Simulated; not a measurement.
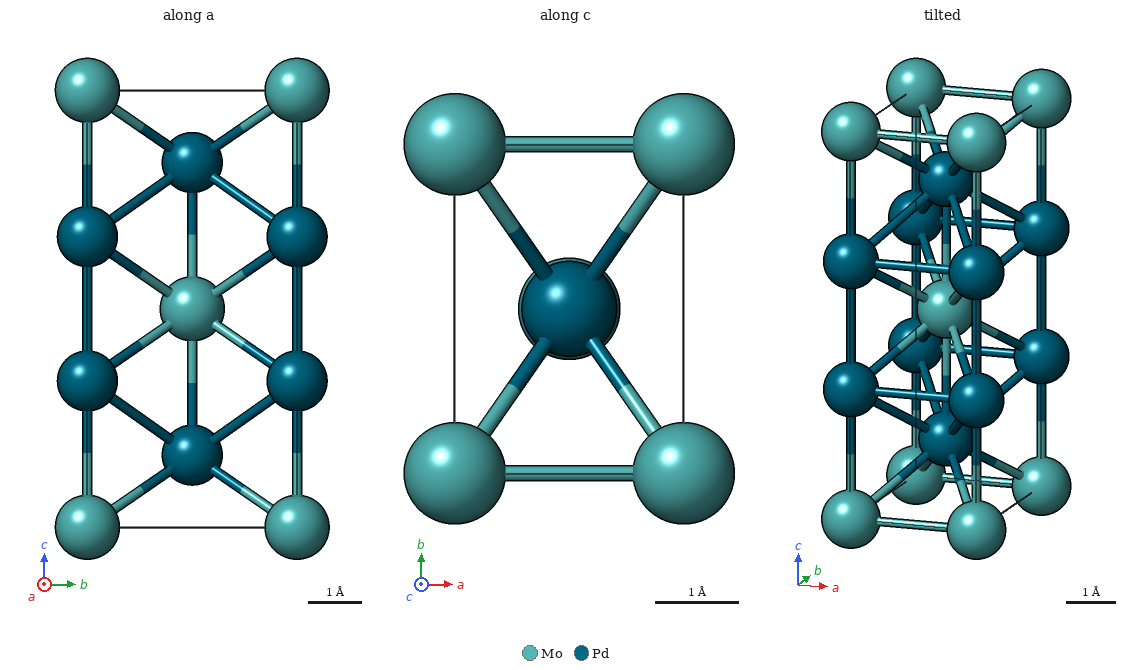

Shown here is a ball-and-stick view of the crystal, taken along the a axis, along the c axis and slightly off an axis. One conventional unit cell is framed, with atoms on its boundary repeated.

A stick is drawn for Mo–Mo up to 3.09 Å, Mo–Pd up to 3.10 Å, Pd–Pd up to 3.06 Å (cut-off distances).

What composition does the cell have?

Answer. MoPd2. The cell holds 2 Mo, 4 Pd, counting shared atoms by their share.

What are the crystal system and the lattice centring?

Answer. Body-centred orthorhombic.

What is the Hermann-Mauguin symbol of the space group?

Answer. Immm (No. 71), with Mo on 2a and Pd on 4i.

Is the bonded network molecular, chain-like, layered or three-dimensional?

Answer. The bonds build a three-dimensional framework.

The structure was taken from a structure as deposited in the Crystallography Open Database, with elements exchanged, so it need not be a known form of the compound. The structure drawn was relaxed with the program, DFT PBE, scalar-relativistic, plane waves, PAW.

Run time: the PBE cell relaxation behind this (3 atoms in its input) needed 98 s (wall time) on one thread of Intel Xeon 6975P-C (Granite Rapids), with a peak memory of 1.1 GiB. The host was shared, and the program was a development build.
